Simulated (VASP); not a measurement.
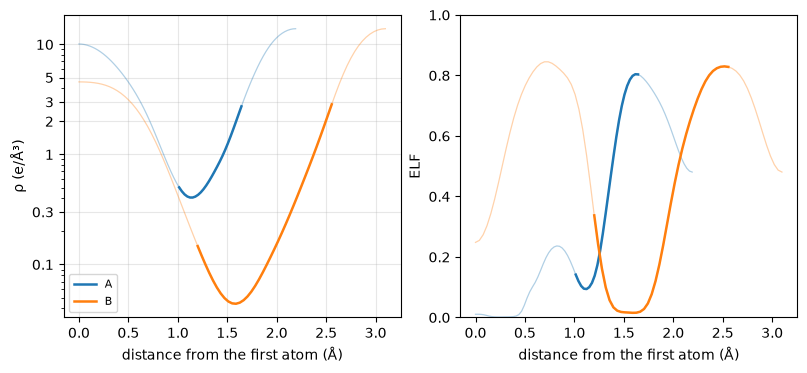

The picture shows: KCdF3. Valence charge density (pseudo) and ELF along straight lines between neighbouring atoms. Thin, pale parts lie inside the atomic spheres.

Space group Pm-3m; a cell that goes back to a database of computed crystals (as listed there, or changed since), not necessarily the ambient phase.

Computed with Kohn-Sham DFT of a periodic cell, PBEsol, VASP PAW PBE potentials, recommended (VASP).

Core electrons are frozen (PAW), and the valence fields are smoothed inside the atomic spheres.

Question: Which curve belongs to which contact (Cd–F and K–F)? The first atom named is at distance zero.

Answer: Curve A: Cd–F (2.19 Å): the density is about 0.42 e/Å³ at the midpoint; the ELF peaks at about 0.80 in the valence shell of F, 0.6 Å from its nucleus, and drops to about 0.10 between the two atoms: no shared electron pair shows on this line. Curve B: K–F (3.10 Å): ρ is about 0.04 e/Å³ halfway; the ELF is about 0 at the midpoint: a largely ionic contact.

Timing: the PBEsol single point behind this (5 atoms in its input) needed 34 s on one MPI rank of Intel Xeon Platinum 8259CL (Skylake/Cascade Lake). Launch command: `mpirun -np 1 vasp_std > vasp.out`. The host was shared, so the time is rough.
